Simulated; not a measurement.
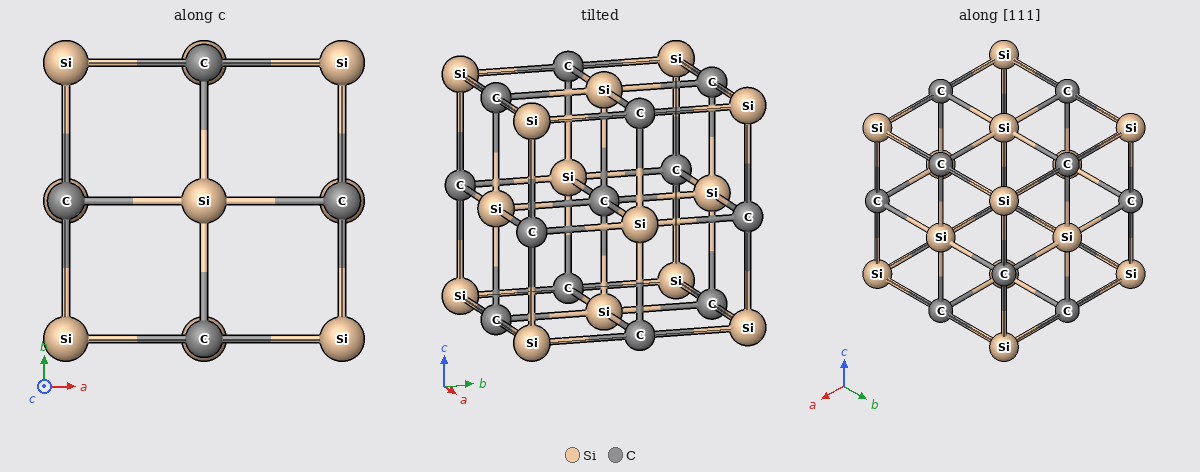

The image is a ball-and-stick drawing of a crystal, viewed along the c axis, slightly off an axis and along [111]. Atoms at the boundary of the conventional unit cell (the box) are drawn once for each face, edge or corner they touch.

Contacts drawn as bonds: C–Si up to 2.17 Å (cut-off distances).

Q: Formula?

A: SiC. The cell holds 4 Si, 4 C, counting shared atoms by their share.

Q: Name the space group.

A: Fm-3m (No. 225), with Si on 4a and C on 4b.

Q: Give the prototype.

A: Rock salt (NaCl type).

Provenance: a structure listed in the Materials Project, with elements exchanged, so it need not be a known form of the compound. The picture shows the end point of a geometry optimisation with DFT PBE, scalar-relativistic, plane waves, PAW.

Time and hardware: the PBE cell relaxation behind this (2 atoms in its input) took 3.9 s (wall time) on one thread of Intel Xeon Platinum 8559C (Emerald Rapids), with a peak memory of 0.38 GiB. The host was shared, and the program was a development build.
